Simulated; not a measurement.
Read the following structure.

```
P Ru
1.0
     5.11675    0.00000    0.00000
     0.00000    5.90234    0.00000
     0.00000    0.00000    2.89608
P Ru
4 2
Cartesian
  1.7252 5.1559 1.4480
  3.3916 0.7464 1.4480
  0.8332 2.2047 0.0000
  4.2835 3.6976 0.0000
  2.5584 2.9512 1.4480
  0.0000 0.0000 0.0000
```

Summarise the structure in words.

Answer. Chemical formula P$_{2}$Ru. The lattice is primitive orthorhombic and the space group Pnnm (No. 58). Content of the cell: 4 P, 2 Ru (Z = 2). The coordination shell of P holds three Ru and one P (2.36 to 2.37 Å to Ru, 2.24 Å to P). Ru is coordinated by six P in a distorted octahedral arrangement at 2.36 to 2.37 Å. Some metal-metal contacts may not be counted. The bonds build a three-dimensional framework.

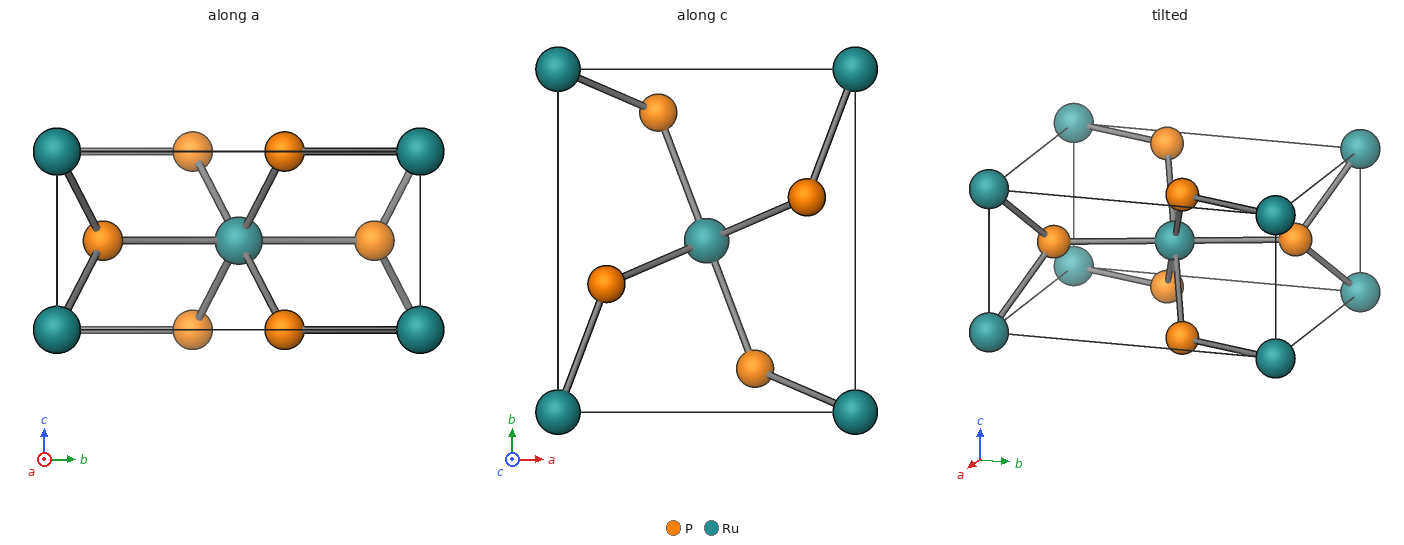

Crystal structure, ball-and-stick style, seen along the a axis, along the c axis and slightly off an axis. The outline marks the conventional unit cell. Colours: phosphorus orange, ruthenium teal.

Source of the structure: a structure listed in the Materials Project. Earlier steps of the study may have refined or changed the cell and positions. A calculation with the program used it as input.

Timing: the run behind this (6 atoms in its input) took 84 s on 2 threads of AMD EPYC 7R13 (Zen 3), with a peak memory of 1.4 GiB. The command was `dft run input.yaml --threads 2 --pin off --max-ram 29491MiB --backend cpu --events-out ev --progress --plain --runs-dir out`. The host was shared, and the program was a development build.
